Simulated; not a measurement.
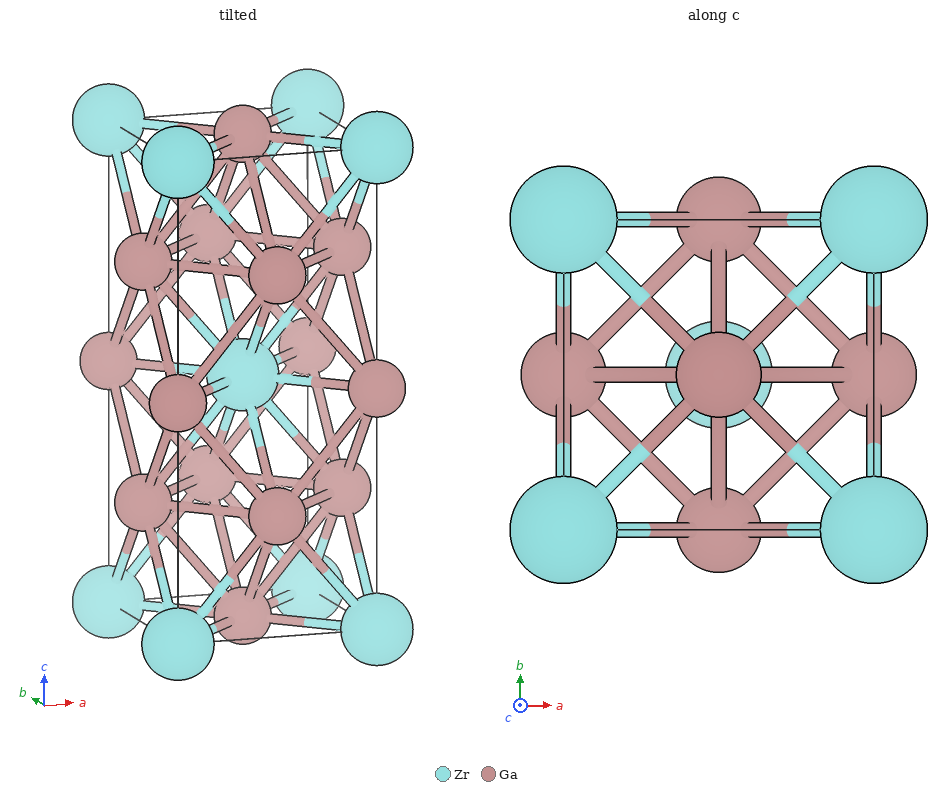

The figure gives a ball-and-stick picture of the atoms, viewed slightly off an axis and along the c axis. The wireframe shows the conventional unit cell. Cell: a = 3.86 Å, b = 3.86 Å, c = 9.04 Å, α = 90.00°, β = 90.00°, γ = 90.00°.

Starting structure: a structure as deposited in the Crystallography Open Database. Earlier steps of the study, as a rule a relaxation of our own, may have changed the cell and positions, so they can lie some per cent off the listed ones. The program was used for an electronic-structure calculation on it.

What is this?

Answer. The formula is ZrGa$_{3}$. It takes space group I4/mmm (No. 139) on a body-centred tetragonal lattice. Cell content 2 Zr, 6 Ga; Z = 2. Counting atoms within bonding range gives coordination numbers of Zr 12 and Ga 12.

The numbers come from an electronic-structure code, DFT PBEsol, scalar-relativistic, plane waves, PAW, using E_cut = 420 eV, k-points about 0.16 Å⁻¹ apart, Gaussian smearing of 0.1 eV, no spin polarisation.

What does the calculation say: metal or gapped?

Answer. No gap: in this calculation bands cross the Fermi level.

How charged are the atoms, by the Bader scheme?

Answer. Zr +1.10 e; Ga -0.44 to -0.33 e.

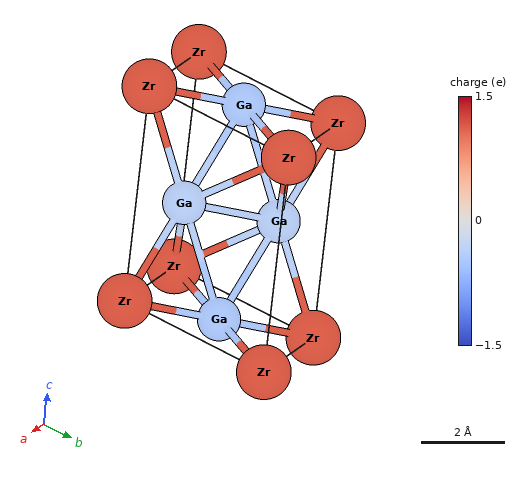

The atoms coloured by those charges. The run's cell of 4 atoms is drawn in a reduced setting, so axes and origin can differ from the first picture.

Is the structure in equilibrium?

Answer. Yes. All forces vanish to within 0.01 eV/Å. The pressure is 0.0 GPa, close to zero.

Cost: a run of the PBEsol single point behind this (4 atoms in its input) took 2.3 min (wall time) on one thread of Arm Neoverse V1, with a peak memory of 1.1 GiB. Launch command: `dft run input.yaml --threads 1 --pin off --max-ram 2560MiB --backend cpu --events-out ev --progress --plain --runs-dir out`. The host was shared, so the time is rough. The program was a development build.
